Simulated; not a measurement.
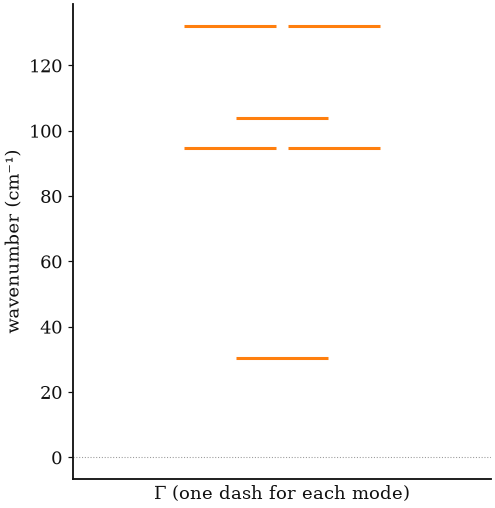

The plot gives the computed zone-centre optical phonon frequencies (the three acoustic modes are left out).

Method: harmonic phonon frequencies at the zone centre with atoms at rest in the given cell, without the long-range term of polar modes, the three translations left out, imaginary frequencies are negative; plane waves with PAW datasets, Γ-centred k mesh. Level: PBEsol, no spin polarisation.

For which of these solids was it computed?
A. Ga, Cmcm (No. 63), 18.0 Å³/atom
B. NaHg₂, P6/mmm (No. 191), 23.3 Å³/atom
C. TiCd, P4/nmm (No. 129), 18.6 Å³/atom

Answer. B, NaHg₂: modes from 30.5 to 132.1 cm⁻¹. The others give: TiCd, modes from 61.9 to 259.9 cm⁻¹; Ga, modes from 46.7 to 190.3 cm⁻¹.

For Ga, limits of the calculation: metal sensitive to the k mesh.

For NaHg₂, limits of the calculation: metal sensitive to the k mesh.

For TiCd, limits of the calculation: metal sensitive to the k mesh.

Time and hardware: 3 timed runs behind this (PBEsol phonon) needed 2 to 5.1 min of wall time each, on one thread of Arm Neoverse V1 or Arm Neoverse V2. The hosts were shared with other jobs. The program was a development build.
